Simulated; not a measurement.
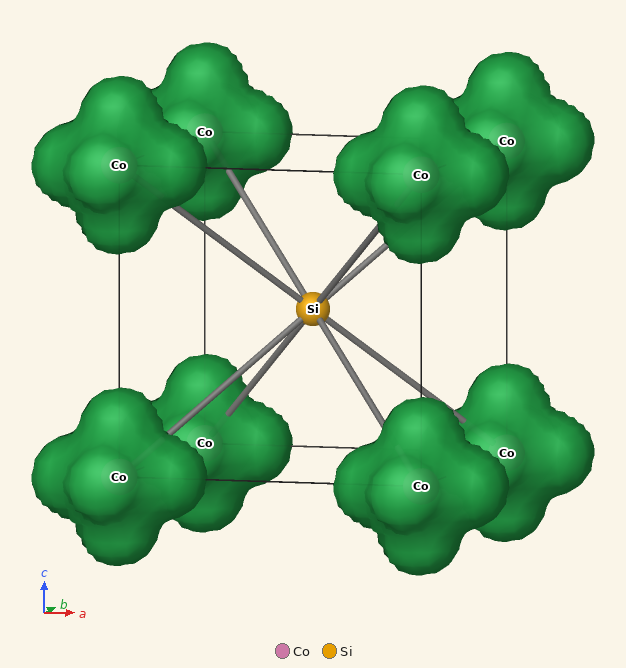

Figure 1: CoSi. Isosurface of the spin density at +0.2 e/Å³ (green), seen slightly off an axis. Sticks mark near contacts.

Space group Pm-3m; a cell that goes back to a database of computed crystals (as listed there, or changed since), not necessarily the ambient phase; computed pressure about −9 GPa in this cell; spin-polarised.

All numbers below come from Kohn-Sham DFT of a periodic cell, PBEsol0, built-in PAW.

The density is the valence pseudo-density of a PAW calculation; it isn't the true density close to the nuclei.

```xyz
2
Lattice="2.7813 0.0000 0.0000 0.0000 2.7813 0.0000 0.0000 0.0000 2.7813" Properties=species:S:1:pos:R:3 pbc="T T T"
Co    0.0000    0.0000    0.0000
Si    1.3907    1.3907    1.3907
```

> Describe the spin distribution.

The largest spin moments sit on Co: +1.0 μB in one cell of 2 atoms: parallel main moments, as they must be, since the calculation's own cell holds one magnetic site. The cell of the calculation (2 atoms) carries 0.9 μB of net spin moment.

A run of the PBEsol0 single point behind this (2 atoms in its input) took 16 s on 2 threads of Intel Xeon 6975P-C (Granite Rapids), with a peak memory of 0.66 GiB. Command: `dft run input.yaml --threads 2 --pin off --max-ram 5632MiB --backend cpu --events-out ev --progress --plain --runs-dir out`. The host was shared, and the program was a development build.
